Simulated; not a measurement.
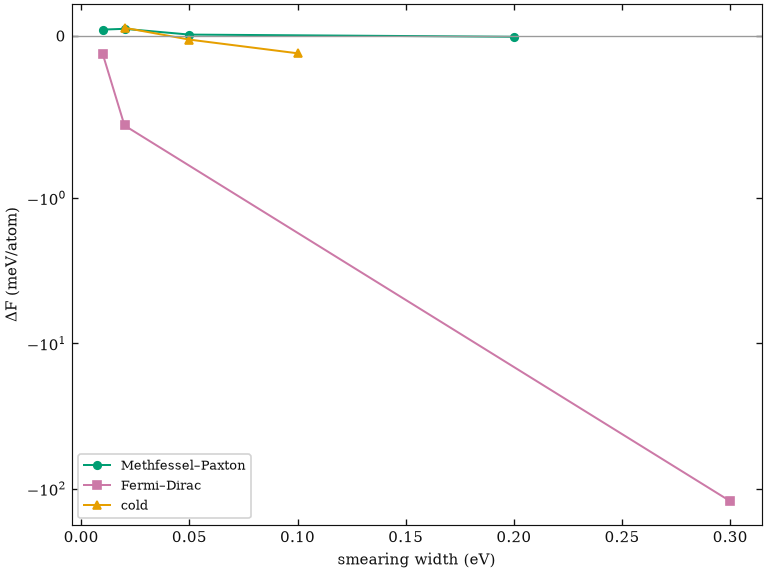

Free energy against smearing width for several smearing schemes.
- system: TiSi (Pmm2, 8 atoms in the cell)
- method: DFT PBE, scalar-relativistic, plane waves, PAW; cutoff 420 eV, 10×6×8 k-mesh
ΔF is counted from the tetrahedron result.

How far does each scheme shift the free energy at its largest width?

Methfessel–Paxton smearing: within 1 meV/atom of zero at 0.2 eV. Fermi–Dirac smearing: −120 meV/atom at 0.3 eV. Cold smearing: within 1 meV/atom of zero at 0.1 eV. Plain smearing lowers the free energy by a term of second order in the width; Methfessel–Paxton and cold smearing are built to cancel that term.

Cost: 11 timed runs behind this (PBE single point; inputs of 8 atoms) took 52 to 67 s of wall time each (median 57 s), on 2 threads of Intel Xeon at 2.5 GHz (Skylake/Cascade Lake). The hosts were shared, and the program was a development build.
